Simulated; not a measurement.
A series of calculations on Mo

### Scan

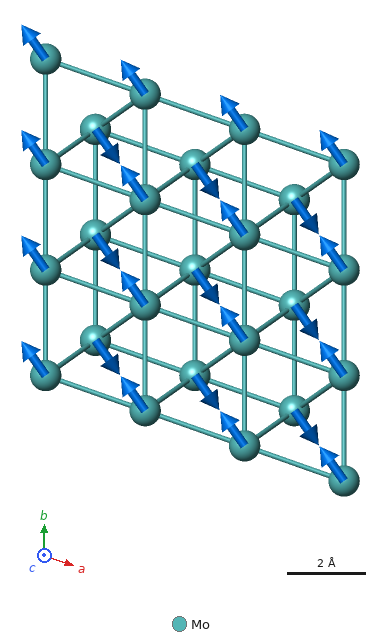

Solid Mo (Im-3m): a normal mode of wave vector (0, 0, 1/2) of the primitive cell, folded into a doubled cell, is frozen in with the cell fixed, the amplitude being the largest displacement of an atom. The picture shows the reference cell. The blue arrows give the direction of positive displacement. The picture is a ball-and-stick view of the cell of the calculation, repeated 3 × 3 × 2 with one cell outlined, seen along the c axis.

These are results of DFT PBE, scalar-relativistic, plane waves, PAW, not measurements. Set-up: plane-wave cutoff 420 eV; k-point mesh 24 × 24 × 14; occupations gaussian; smearing width 0.15 eV; no spin polarisation. Energies (free energies at the smearing named) are counted from the relaxed crystal.

```xyz
2
Lattice="-1.5802 1.5802 1.5802 1.5802 -1.5802 1.5802 3.1604 3.1604 0.0000" Properties=species:S:1:pos:R:3 pbc="T T T"
Mo    0.0000    0.0000    0.0000
Mo    1.5802    1.5802    1.5802
```

What energies does the calculation give (the amplitude: −0.3000, −0.2250, −0.1500, −0.0750, 0.0000, 0.0375, 0.0750, 0.1125, 0.1500, 0.1875, 0.2250, 0.2625, 0.3000 Å)?

Answer.
| largest displacement (Å) | ΔE (meV/cell) |
| --- | --- |
| −0.3000 | 730 |
| −0.2250 | 508 |
| −0.1500 | 262 |
| −0.0750 | 71 |
| 0.0000 | 0 |
| 0.0375 | 18 |
| 0.0750 | 71 |
| 0.1125 | 155 |
| 0.1500 | 262 |
| 0.1875 | 384 |
| 0.2250 | 508 |
| 0.2625 | 625 |
| 0.3000 | 730 |

Points that are alike by symmetry were computed once.

The harmonic wavenumber of the mode is 192 cm⁻¹, a stable vibration. The lowest computed point lies at the amplitude 0.00 Å (0 meV/cell). At the ends of the scan the energy is 730 meV/cell (−0.30 Å) and 730 meV/cell (0.30 Å). The well is symmetric. The distortion takes the space group from Im-3m to Cmcm.

The computed profile (hollow markers are points alike by symmetry):

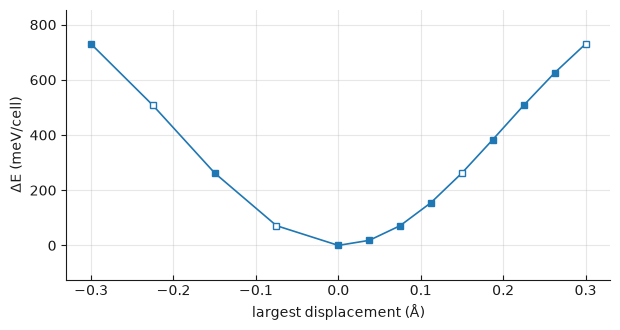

### Energy map

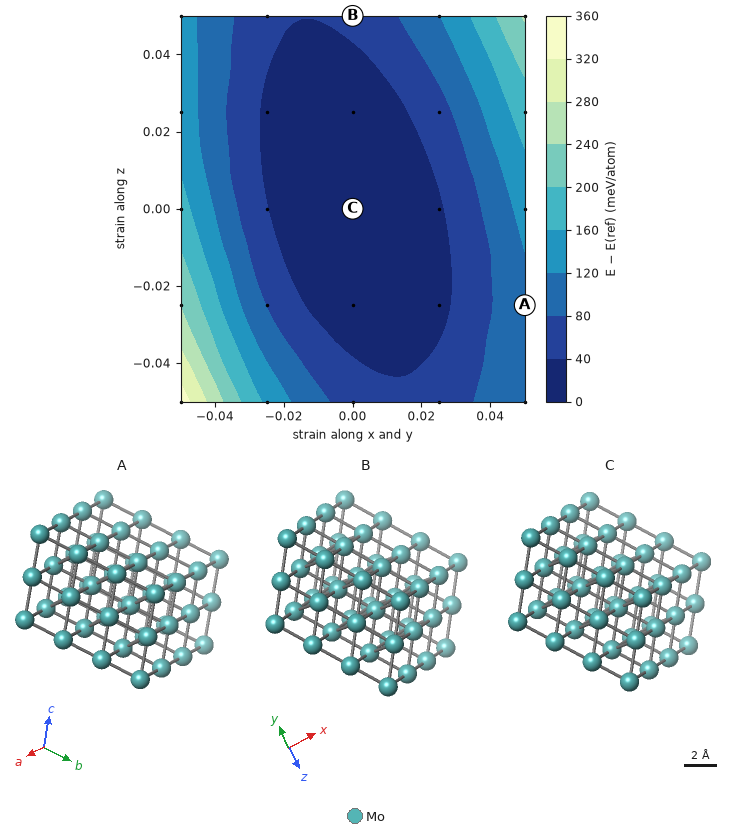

A scan of a crystal of Mo (Im-3m): the cell is strained equally along x and y and separately along z, with the atoms kept at their fractional coordinates. x, y and z are the Cartesian axes of the input. The map is interpolated between the computed points (dots). The lettered frames are marked on it. Style: ball-and-stick. Shown: the cell of the calculation, repeated 3 × 3 × 2 with one cell outlined, slightly off an axis.

The calculation used DFT PBE, scalar-relativistic, plane waves, PAW. Set-up: plane-wave cutoff 420 eV; k-point mesh 26 × 26 × 26; occupations gaussian; smearing width 0.15 eV; no spin polarisation. Energies (free energies at the smearing named) are counted from the relaxed crystal.

Where is the lowest point of the map, and what else does it tell?

In pairs of (strain along x and y; strain along z): the lowest computed point lies at (0.000, 0.000) (0 meV/atom), the highest at (−0.050, −0.050) (340 meV/atom). The valley is tilted: raising the in-plane strain is made harder by raising the strain along z. Over the ranges scanned the energy rises more along the first axis, the in-plane strain. The pressure runs from −27.7 GPa at (0.050, 0.050) to 55.0 GPa at (−0.050, −0.050). The frames lie at A (0.050, −0.025): 113 meV/atom, B (0.000, 0.050): 51 meV/atom, C (0.000, 0.000): 0 meV/atom.

### Softest mode

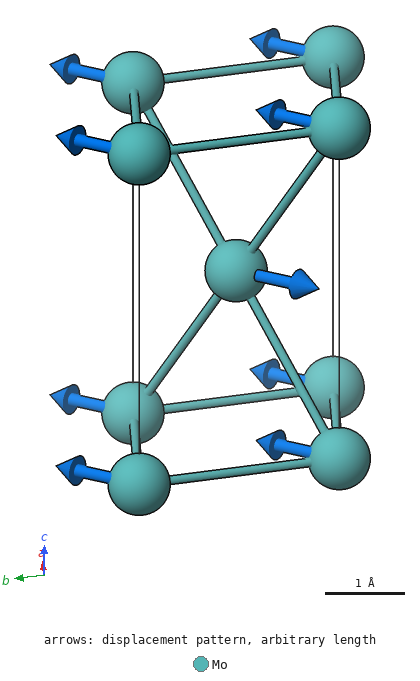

The lowest mode of a crystal of Mo, space group Im-3m (No. 229), at the zone centre of a doubled cell. The blue arrows give the relative displacements of the atoms. A ball-and-stick model of the cell of the calculation, seen from a free direction.

The calculation used an electronic-structure code, DFT PBE, scalar-relativistic, plane waves, PAW.

Input file:
```yaml
crystal:
  lattice:
    - [-1.5802194352, 1.5802194352, 1.5802194352]
    - [1.5802194352, -1.5802194352, 1.5802194352]
    - [3.1604388703, 3.1604388703, 0.0]
  atoms:
    - { symbol: Mo, position: [0.0, 0.0, 0.0] }
    - { symbol: Mo, position: [0.5, 0.5, 0.5] }
basis:
  ecutwfc: 420
kpoints:
  mp_grid: { grid: [24, 24, 14] }
hamiltonian:
  xc: pbe
scf:
  occupations: { method: gaussian, width: 0.15 }
output:
  eigenvalues: true
phonons:
  method: fd
  supercell: [1, 1, 1]
  amplitude: 0.02
  eigenvectors: true
  dielectric: false
```

Launched with:
```bash
dft run input.yaml --threads 2 --pin off --max-ram 5120MiB --backend cpu --events-out ev --progress --plain --runs-dir out
```

### Is the structure stable against all modes at this point?

Yes: this softest mode has a real frequency, and so have all others here. That speaks for this wave vector alone: the rest of the zone isn't judged here. This is a non-degenerate mode at 133 cm⁻¹, the lowest level (the three translations aside). All motion is along [1 1 0] of the drawn cell; atoms of one kind move against one another, with no net shift of their sublattice. It changes sign from one half of the doubled cell to the other: it belongs to the zone boundary, q = (0, 0, 1/2) in the reciprocal vectors of the undoubled cell.

Wall time of the runs, where recorded: PBE single point (32 runs), 2.4 to 23 s each; PBE phonon run, 5.1 min. They ran on 2 threads of Arm Neoverse V1. This isn't a like-for-like benchmark. The hosts were shared with other jobs. The program was a development build.
